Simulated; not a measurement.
## Run report: In$_{32}$CuSb$_{32}$, single-point calculation (part 1 of 3)

The run: single-point calculation of In$_{32}$CuSb$_{32}$ (defect cell, 65 atoms in the cell). Method and program: DFT PBE, scalar-relativistic, plane waves, PAW, spin-polarised.

The structure derives from a Materials Project entry.

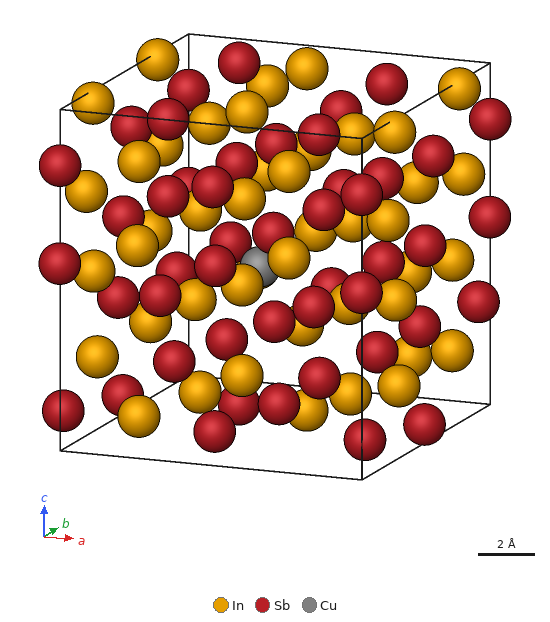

*The structure as given in the input (spheres-only view of the cell of the calculation, seen slightly off an axis). An atom can appear more than once, as a periodic image.*

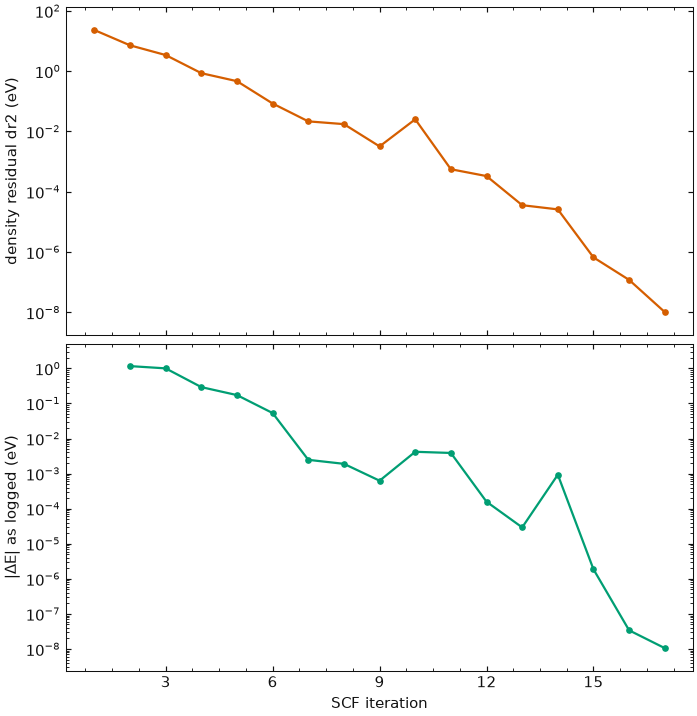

*Convergence of the self-consistent field: density residual dr2 and size of the energy change against the SCF iteration.*

The residual comes down, with one marked jump up, by a factor of about 8, at step 10.

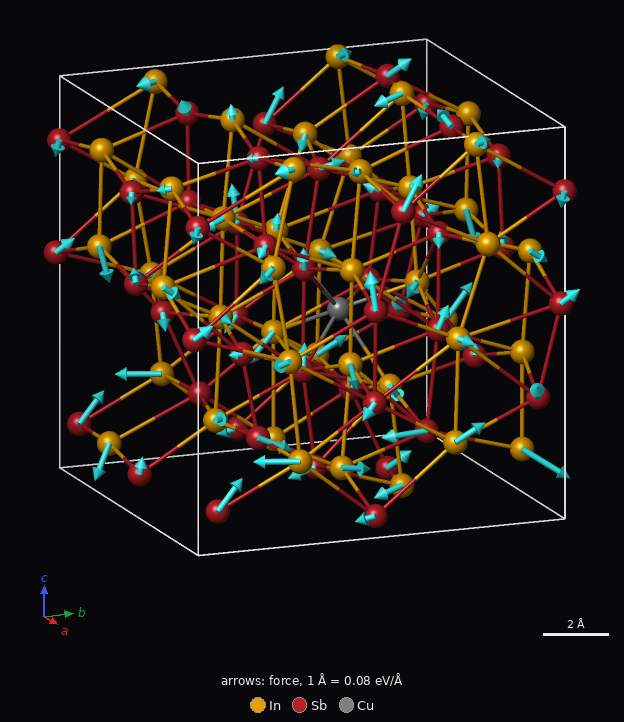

*Forces on the atoms as teal arrows (ball-and-stick view of the cell of the calculation, seen slightly off an axis); the smallest are left out.*

The largest act on In4 (0.14 eV/Å); Sb46 (0.12 eV/Å); In6, In9 (0.12 eV/Å); In15 (0.11 eV/Å), among others. Atoms are counted from 1 in the order of the input and aren't labelled in the picture. 

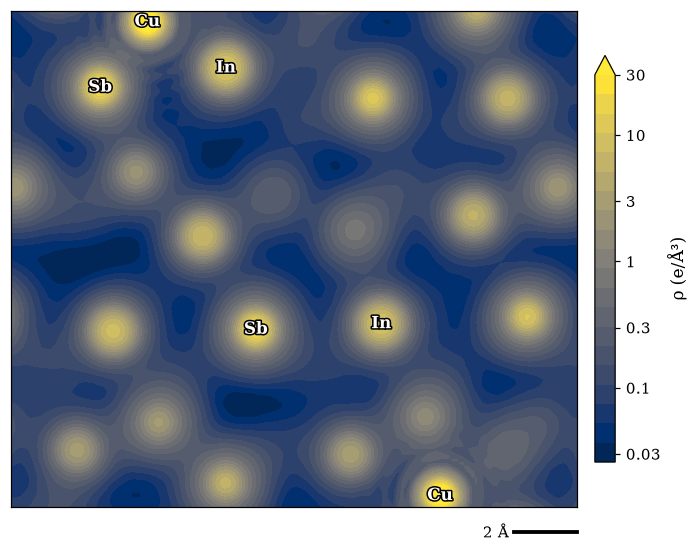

*Valence electron density on the (111) plane of the calculation cell.*

Cu–Sb (2.56 Å): ρ at the midpoint is about 0.47 e/Å³, with its minimum of 0.34 e/Å³ about 1.1 Å from Cu. Away from the nuclei the density in this plane falls to 0.03 e/Å³ at its lowest. The plotted fields are those of the smooth pseudo-waves, so they aren't physical inside the PAW spheres.

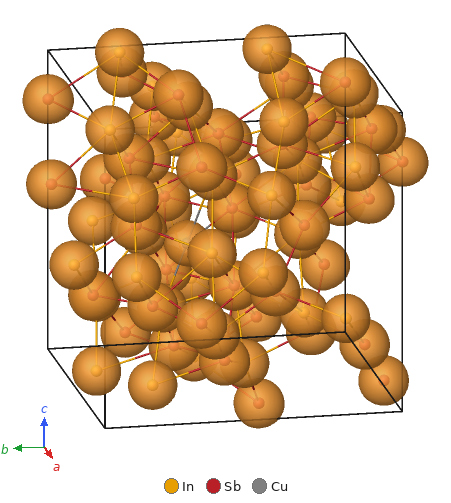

*Isosurface of the valence charge density (pseudo) at 0.5 e/Å³ (orange), seen at an oblique angle. Sticks mark near contacts. The outline is the calculation cell.*

At this value the density breaks into separate islands; it holds about 75 % of the electrons treated as valence (semicore included). It is pinched off along the Cu–Sb (2.56 Å), In–Cu (2.64 Å), Sb–Sb (2.80 Å) and In–Sb (2.85 Å) contacts. On the grid the lowest density along these lines, outside the cores, is 0.34 e/Å³ (Cu–Sb, 2.56 Å), 0.27 e/Å³ (In–Cu, 2.64 Å), 0.4 e/Å³ (Sb–Sb, 2.80 Å) and 0.32 e/Å³ (In–Sb, 2.85 Å).

These pictures come from the run below.

Input:
```yaml
crystal:
  lattice:
    - [11.706156, 0.0, 0.0]
    - [0.0, 12.317744, 0.0]
    - [0.0, 0.0, 12.643168]
  atoms:
    - { symbol: In, position: [-0.0028287819, 0.2614248338, -0.0396101044] }
    - { symbol: In, position: [0.2419459613, 0.0437493774, 0.1121872427] }
    - { symbol: In, position: [0.4983102032, 0.2831262385, -0.0274454649] }
    - { symbol: In, position: [0.7448639872, -0.0204790957, 0.1232673652] }
    - { symbol: In, position: [0.0002316148, 0.7581058862, -0.0219697524] }
    - { symbol: In, position: [0.0053086022, 0.2759199581, 0.2150440155] }
    - { symbol: In, position: [0.256698847, 0.4860980619, 0.0862804336] }
    - { symbol: In, position: [0.5010162925, 0.7436482719, -0.0024939035] }
    - { symbol: In, position: [0.2479758718, -0.0410841663, 0.3447246386] }
    - { symbol: In, position: [0.5026092597, 0.2346692497, 0.211550686] }
    - { symbol: In, position: [0.7557707392, 0.4838699437, 0.1239566314] }
    - { symbol: In, position: [0.7435536062, -0.0196632156, 0.3704831648] }
    - { symbol: In, position: [0.0008424272, 0.7009720782, 0.2234690711] }
    - { symbol: In, position: [0.0059825154, 0.2478297339, 0.4723674981] }
    - { symbol: In, position: [0.2372492636, 0.4931320307, 0.3541348299] }
    - { symbol: In, position: [0.5003726007, 0.7112377317, 0.2543367233], spin: 0.5 }
    - { symbol: In, position: [0.2499778474, 0.0135639631, 0.6194349622] }
    - { symbol: In, position: [0.4958610538, 0.2512071208, 0.4726145678] }
    - { symbol: In, position: [0.7386791517, 0.5135406923, 0.381189901] }
    - { symbol: In, position: [0.7594441614, -0.0041306544, 0.6304788672] }
    - { symbol: In, position: [-0.0014881974, 0.7100909933, 0.4864858874] }
    - { symbol: In, position: [-0.0006922616, 0.2053747895, 0.7146020968] }
    - { symbol: In, position: [0.2543256008, 0.4939256994, 0.6175703019] }
    - { symbol: In, position: [0.5153845309, 0.7798856757, 0.5174252572], spin: 0.5 }
    - { symbol: In, position: [0.2533089998, 0.018838786, 0.8651436802] }
    - { symbol: In, position: [0.5013433877, 0.2562267805, 0.7243602479] }
    - { symbol: In, position: [0.7516750897, 0.5128137957, 0.6241726216] }
    - { symbol: In, position: [0.7488354379, 0.0222735068, 0.8773788711] }
    - { symbol: In, position: [0.0007632943, 0.790216543, 0.7208040999] }
    - { symbol: In, position: [0.24937794, 0.574901884, 0.8536966928] }
    - { symbol: In, position: [0.5028600479, 0.765093255, 0.7559806645] }
    - { symbol: In, position: [0.7458152253, 0.5381377368, 0.8727148149] }
    - { symbol: Sb, position: [-0.015139981, 0.0590294897, 0.103216536] }
    - { symbol: Sb, position: [0.4991025095, 0.0297741526, 0.092689379] }
    - { symbol: Sb, position: [0.0017923594, 0.482783775, 0.0558404536] }
    - { symbol: Sb, position: [-0.0097390713, -0.0695283075, 0.3148093843] }
    - { symbol: Sb, position: [0.2570623937, 0.2838119797, 0.2209332519] }
    - { symbol: Sb, position: [0.5106092508, 0.5037920456, 0.0694500755] }
    - { symbol: Sb, position: [0.4979547369, -0.0566211748, 0.3092824247] }
    - { symbol: Sb, position: [0.7494647869, 0.2579461599, 0.2200612724] }
    - { symbol: Sb, position: [-0.0156415927, 0.4875507418, 0.3400700726] }
    - { symbol: Sb, position: [0.2558290908, 0.696290769, 0.1940075355] }
    - { symbol: Sb, position: [0.0034795428, -0.0118450525, 0.5514856864] }
    - { symbol: Sb, position: [0.2520770982, 0.1853714061, 0.4351310919] }
    - { symbol: Sb, position: [0.5091835652, 0.4706792581, 0.3177460498] }
    - { symbol: Sb, position: [0.7448030294, 0.7191897815, 0.1935671793] }
    - { symbol: Sb, position: [0.5067570449, 0.0168946827, 0.5813125005] }
    - { symbol: Sb, position: [0.7487173836, 0.2144059464, 0.4377238192] }
    - { symbol: Sb, position: [0.0039373853, 0.4828841368, 0.5797409032] }
    - { symbol: Sb, position: [0.2454834887, 0.749716615, 0.4650747815], spin: 0.5 }
    - { symbol: Sb, position: [-0.0002560634, -0.0010911772, 0.8358054917] }
    - { symbol: Sb, position: [0.24692212, 0.2590214821, 0.7093426133] }
    - { symbol: Sb, position: [0.5030610449, 0.4767089554, 0.5754513595] }
    - { symbol: Sb, position: [0.7535938898, 0.7467741632, 0.4514785313] }
    - { symbol: Sb, position: [0.5020869385, 0.0069369468, 0.8142669825] }
    - { symbol: Sb, position: [0.756000283, 0.2763074579, 0.7091702277] }
    - { symbol: Sb, position: [-0.0016936991, 0.5598321994, 0.8247900435] }
    - { symbol: Sb, position: [0.2550150518, 0.775077847, 0.6928933135] }
    - { symbol: Sb, position: [0.2493354011, 0.2539552, 0.9364481604] }
    - { symbol: Sb, position: [0.4942631793, 0.5209315213, 0.8251536977] }
    - { symbol: Sb, position: [0.7484535979, 0.751559102, 0.6956628014] }
    - { symbol: Sb, position: [0.7467381943, 0.2604156766, 0.9321717807] }
    - { symbol: Sb, position: [0.2529625331, 0.7980649055, 0.9816383388] }
    - { symbol: Sb, position: [0.7480499766, 0.7855129938, 0.9643326049] }
    - { symbol: Cu, position: [0.4035818842, 0.6090195375, 0.4390309623], spin: 0.5 }
magnetization:
  spin_polarized: true
basis:
  ecutwfc: 420
  fft_grid_basis: typed
kpoints:
  mp_grid: { grid: [1, 1, 1] }
hamiltonian:
  xc: pbe
  pseudopotentials: { kind: paw }
scf:
  occupations: { method: gaussian, width: 0.05 }
output:
  forces: true
  stress: false
  eigenvalues: true
  bader: true
  write_density: true
  volumetric_format: npy
  populations: true
```

Launch command:
```bash
dft run input.yaml --threads 8 --pin off --max-ram 16384MiB --backend cpu --events-out ev --progress --plain --runs-dir out
```

What the program printed:
```
Engine: dft, aarch64-unknown-linux-gnu
Pseudopotentials: kind: paw
Pseudopotential: In, paw, valence charge 13, recommended cutoff 420 eV (normal), In.paw
Pseudopotential: Sb, paw, valence charge 15, recommended cutoff 420 eV (normal), Sb.paw
Pseudopotential: Cu, paw, valence charge 19, recommended cutoff 420 eV (normal), Cu.paw
Functional definition: PBE
  parameter kappa = 0.804
  parameter beta = 0.06672455060314922
  exchange = pbe_x(kappa = kappa, mu = beta*pi^2/3)
  correlation = pbe_c(beta = beta)
Crystal: 65 atoms, lattice volume = 1823.062 Å³
Basis set: ecut = 420 eV, 35641 PW (Γ), exchange–correlation on 160×180×180 points (8 copies of the dense FFT grid, shifted against one another)
Bands: 551, of which v1, the nominal top of the filled ones, is band 458 counted from 1 (457 counted from 0)
Symmetry: 1 space group operations
Space group: P1 (ITA 1), of the structure as read, at distance tolerance 1.2e-4 Å
Magnetic group: BNS 1.1 (UNI 1), of the structure as read, at distance tolerance 1.2e-4 Å
k-points: 1
Non-local potential: In, projectors of the file, l = 0: 2, l = 1: 2, l = 2: 2, l = 3: 2
Non-local potential: Sb, projectors of the file, l = 0: 2, l = 1: 2, l = 2: 2, l = 3: 2
Non-local potential: Cu, projectors of the file, l = 0: 3, l = 1: 2, l = 2: 3, l = 3: 1
PAW form: soft (Blöchl's): semilocal exchange-correlation on the pseudo side does not see the compensation charge
PAW one-centre angular grid: In, 590 points (default); XC on 64 Gauss nodes
PAW one-centre angular grid: Sb, 590 points (default); XC on 64 Gauss nodes
PAW one-centre angular grid: Cu, 590 points (default); XC on 64 Gauss nodes
Initial density: superposition of atomic densities (chi_scale 0.1, normalization cell)
Starting moments: Σ|m| = 2 μB on 4 of 65 sites
Initial wavefunctions: pseudopotential atomic-orbital guess
Functional: x = pbe(κ = 0.804, μ = 0.2195149727645171), c = pbe(β = 0.06672455060314922)
iter 1 solved again at ethr=2.52e-3 eV; its pass at ethr=3.10e-3 eV (dr2=2.30e1 eV) is discarded
```

Cost: the run behind this (65 atoms in its input) took 5.6 min on 8 threads of Arm Neoverse V1, with a peak memory of 5.1 GiB. The host was shared, and the program was a development build.
